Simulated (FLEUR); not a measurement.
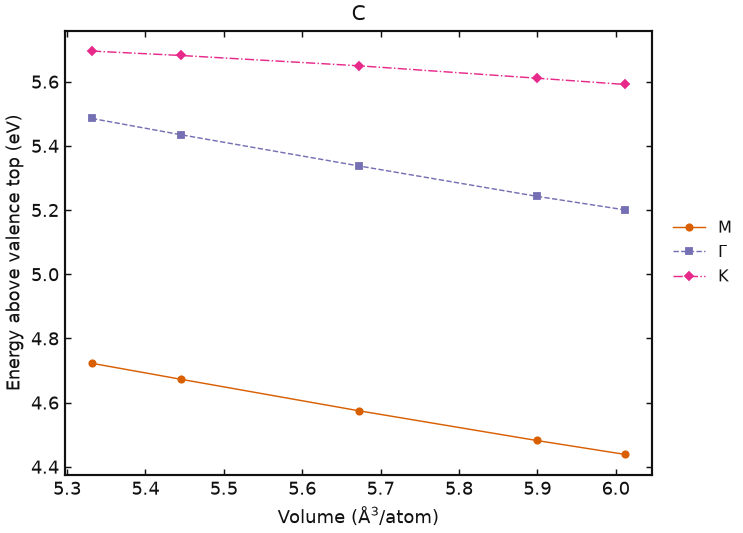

Lowest conduction level at each named k point, counted from the valence-band top at Γ.

System: C, space group P6_3/mmc (No. 194), 12 atoms in the cell. The cell is scaled at fixed shape and fractional positions. At 5.67 Å³/atom, a = 2.522 Å, c = 12.356 Å (hexagonal axes). Method: PW91, all-electron, no spin polarisation, no spin-orbit coupling, 12×12×3 k mesh, Fermi-Dirac smearing of 0.05 eV (FLEUR MaX-R8.1 (later development tree)).

> How does each level move from 5.33 Å³/atom to 6.01 Å³/atom?

M falls by 0.28 eV, Γ falls by 0.29 eV and K falls by 0.11 eV.

> What are the deformation potentials dE/d ln V?

Straight lines against ln V have slopes of −2.4 eV at M, −2.4 eV at Γ and −0.9 eV at K.

> Which of these conduction levels is lowest, and does that change?

The lowest is the one at M, over the whole range.

The values:
| volume | M (eV) | Γ (eV) | K (eV) |
| --- | --- | --- | --- |
| 5.33 Å³/atom | 4.72 | 5.49 | 5.70 |
| 5.45 Å³/atom | 4.67 | 5.43 | 5.68 |
| 5.67 Å³/atom | 4.57 | 5.34 | 5.65 |
| 5.90 Å³/atom | 4.48 | 5.24 | 5.61 |
| 6.01 Å³/atom | 4.44 | 5.20 | 5.59 |

The smallest gap over all k points computed is 4.60, 4.54, 4.43, 4.32 and 4.27 eV in turn; it lies up to 0.17 eV under the lowest value plotted. LDA, GGA and most meta-GGA functionals understate gaps. This is a hexagonal form of diamond, not graphite. A mesh with an odd division misses points of the zone boundary, where a smaller gap can lie.

Run times: 5 timed runs behind this (PW91 equation of state; inputs of 12 atoms) needed 9.4 to 11 min of wall time each (median 10 min), on one thread of Arm Neoverse V1. Launch command: `inpgen -f crystal.txt -profile fastHighL; fleur_MPI`. The hosts were shared with other jobs, which can slow a run.
